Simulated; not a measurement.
ZnSe

The calculation's input:

```
crystal:
  lattice:
    - [0.0, 2.715459334, 2.8659201414]
    - [3.0163809488, 0.0, 2.8659201414]
    - [3.0163809488, 2.715459334, 0.0]
  atoms:
    - { symbol: Zn, position: [0.0, 0.0, 0.0] }
    - { symbol: Se, position: [0.75, 0.75, 0.75] }
basis:
  ecutwfc: 420
kpoints:
  mp_grid: { grid: [8, 8, 8] }
hamiltonian:
  xc: pbe
scf:
  occupations: { method: gaussian, width: 0.05 }
output:
  forces: true
  stress: true
  eigenvalues: true
  write_density: true
  write_potential: true
  elf: true
  volumetric_format: npy
```

Run with:

```sh
dft run input.yaml --threads 1 --pin off --max-ram 2560MiB --backend cpu --events-out ev --progress --plain --runs-dir out
```

Below, planes, directions and counts refer to the conventional cell (a = 5.43 Å, b = 5.73 Å, c = 6.03 Å, α = 90.00°, β = 90.00°, γ = 90.00°).

Space group F222; changed on purpose from its base cell (strain +0.0525 x Voigt [1, -1, 0, 0, 0, 0], atoms carried along).

Computed with an electronic-structure code, DFT PBE, scalar-relativistic, plane waves, PAW.

> What can the converged valence pseudo-density and electron localisation function tell about the bonding?

Zn–Se (2.48 Å): ρ is about 0.44 e/Å³ halfway; the ELF is about 0.60 at the midpoint.

> Does the calculation give a band gap?

It is gapped, with a Kohn–Sham gap of 0.96 eV on the k-point mesh, an upper bound to the gap of this method.

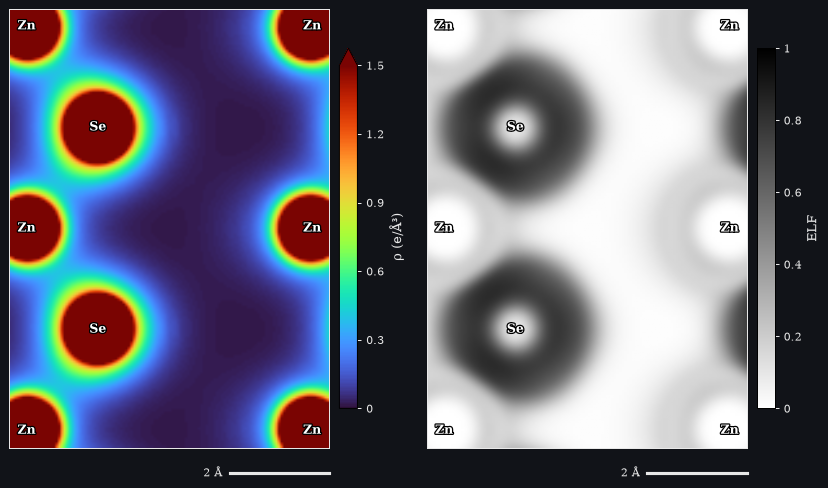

Computed valence pseudo-density and electron localisation function on the (101) plane of the conventional cell, in this order. 

In a PAW calculation such maps are meaningful between the atoms, not at the nuclei.

The PBE single point behind this (2 atoms in its input) took 2.6 s on one thread of AMD EPYC 9R45 (Zen 5), with a peak memory of 0.46 GiB. The host was shared, and the program was a development build.
